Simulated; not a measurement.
# Co2Ge: what the fields show

```xyz
12
Lattice="4.9493 0.0000 0.0000 0.0000 3.7676 0.0000 0.0000 0.0000 7.1304" Properties=species:S:1:pos:R:3 pbc="T T T"
Co    1.6154    0.9419    6.6709
Co    4.0901    0.9419    4.0248
Co    3.3339    2.8257    0.4596
Co    0.8592    2.8257    3.1057
Co    4.7542    0.9419    1.5782
Co    2.2795    0.9419    1.9870
Co    0.1952    2.8257    5.5523
Co    2.6698    2.8257    5.1434
Ge    1.4790    0.9419    4.3181
Ge    3.9537    0.9419    6.3776
Ge    3.4703    2.8257    2.8124
Ge    0.9957    2.8257    0.7528
```

Space group Pnma; a structure from a database of computed crystals, not necessarily the ambient phase; spin-polarised.

These are results of an electronic-structure code, DFT PBEsol, scalar-relativistic, plane waves, PAW, not measurements.

The density is the valence pseudo-density of a PAW calculation; it isn't the true density close to the nuclei.

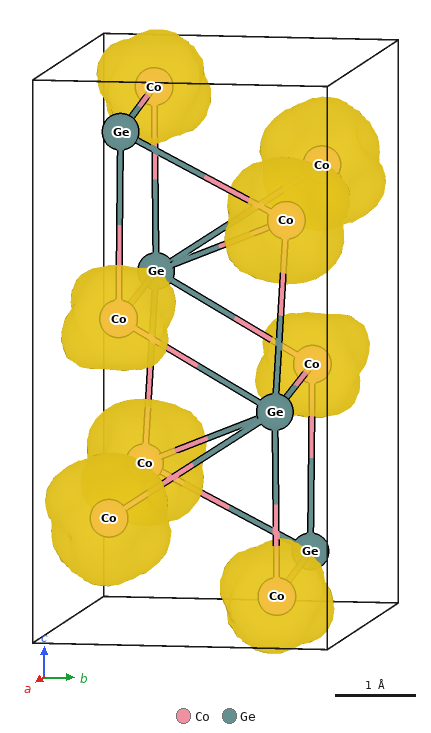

Figure 1. Isosurfaces of the spin density (up minus down) at +0.04 (yellow) and −0.04 e/Å³ (cyan), seen slightly off an axis. Sticks mark near contacts.

Which atoms carry the moments, and with what signs?

The spin density sits on Co: +0.5 μB (×4) and +0.3 μB (×4) in one cell of 12 atoms: parallel moments (a ferromagnetic arrangement) in this solution. The cell of the calculation (12 atoms) carries 2.9 μB of net spin moment. Only one sign reaches the isovalue.

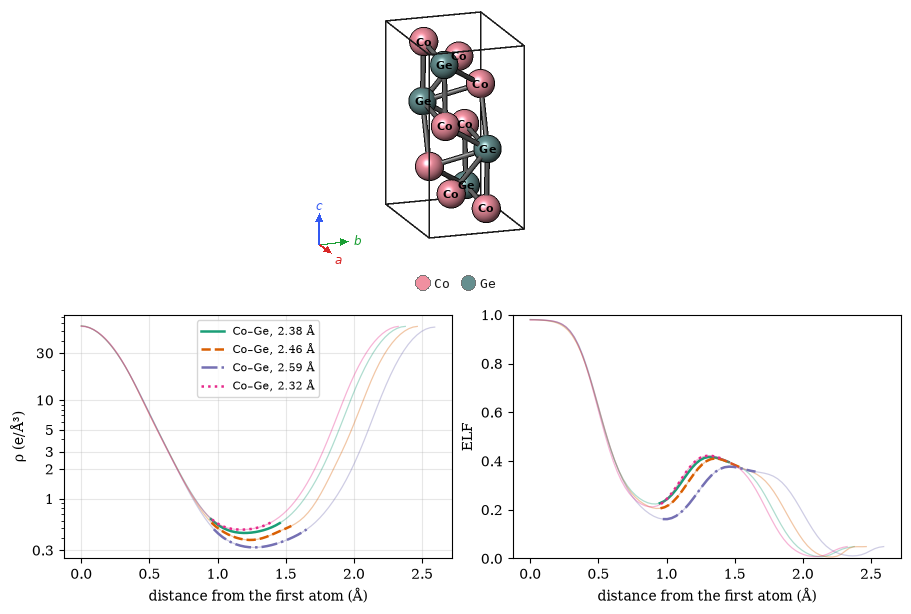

Figure 2. Valence electron density and electron localisation function along straight lines between neighbouring atoms. Thin, pale parts lie inside the atomic spheres. The structure is drawn too.

What can be read from the curves?

Co–Ge (2.38 Å): ρ at the midpoint is about 0.45 e/Å³; the ELF is about 0.35 at the midpoint.
Co–Ge (2.46 Å): the density is about 0.38 e/Å³ at the midpoint; the ELF is about 0.35 at the midpoint.
Co–Ge (2.59 Å): ρ at the midpoint is about 0.32 e/Å³; the ELF is about 0.30 at the midpoint.
Co–Ge (2.32 Å): ρ is about 0.49 e/Å³ halfway; the ELF is about 0.35 at the midpoint.

Does the calculation give a band gap?

It has no gap at the Fermi level in this calculation.
